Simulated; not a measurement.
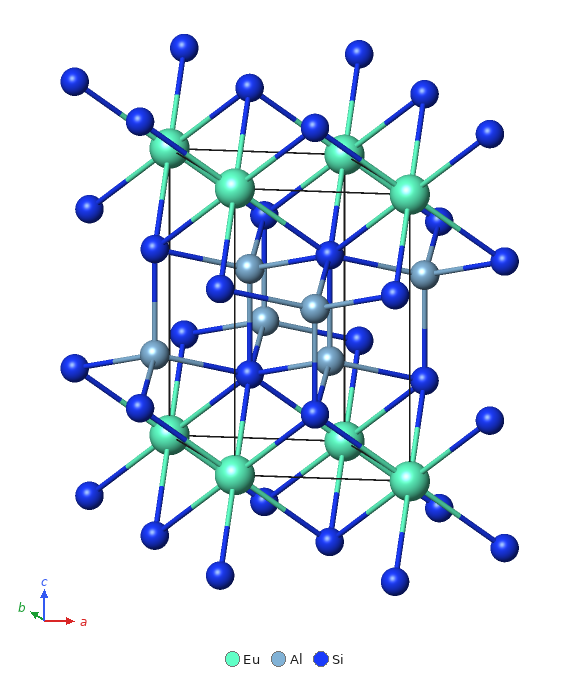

A ball-and-stick rendering, viewed slightly off an axis. Atoms at the boundary of the conventional unit cell (the box) are drawn once for each face, edge or corner they touch. Neighbours across the faces are drawn wherever a bond reaches them.

EuAl2Si2, CaAl₂Si₂ type, space group P-3m1 (No. 164), a = 4.195 Å, b = 4.195 Å, c = 7.010 Å, α = 90.00°, β = 90.00°, γ = 120.00°. Origin of the cell: a measured structure from the Crystallography Open Database. Earlier steps of the study, as a rule a relaxation of our own, may have changed the cell and positions, so they can lie some per cent off the listed ones. It was run through an electronic-structure code as a DFT input.

This one geometry was computed with an electronic-structure code (DFT, plane waves, PAW) at four levels of theory: r2SCAN, LDA, PBE with spin-orbit coupling and PBEsol.

Which level gives the highest pressure at this volume, and what does that say about its equilibrium volume?

Answer. Highest: r2SCAN (-0.2 GPa) and PBE with spin-orbit coupling (-0.2 GPa), which points to the largest equilibrium volume. Lowest, with the smallest volume: LDA (-3.9 GPa). Levels within 0.5 GPa of each other can't be told apart.

How does the band gap change with the level of theory?

Answer. All levels give a metal.

Collect the results in a table.

Answer.
| level | cutoff (eV) | k-mesh of the run's cell | gap (eV) | pressure (GPa) | absolute moment (μB/atom) |
| --- | --- | --- | --- | --- | --- |
| r2SCAN | 500 | 8×8×4 | metal | -0.2 | 1.43 |
| LDA | 420 | 8×8×4 | metal | -3.9 | 1.40 |
| PBE with spin-orbit coupling | 420 | 8×8×4 | metal | -0.2 | 1.40 |
| PBEsol | 420 | 8×8×4 | metal | -2.1 | 1.41 |

Gaps are taken on the k-mesh or band path of each run.

Wall times with 5 atoms in the input: PBEsol single point, 3.7 s; LDA single point, 5 s; r2SCAN single point, 14 s; PBE single point with spin-orbit coupling, 43 s. They ran on 4 threads of Arm Neoverse V2. Launch command: `dft run input.yaml --threads 4 --pin off --max-ram 7168MiB --backend cpu --events-out ev --progress --plain --runs-dir out`. The times give a sense of scale, and aren't a controlled comparison. The hosts were shared with other jobs. The program was a development build.
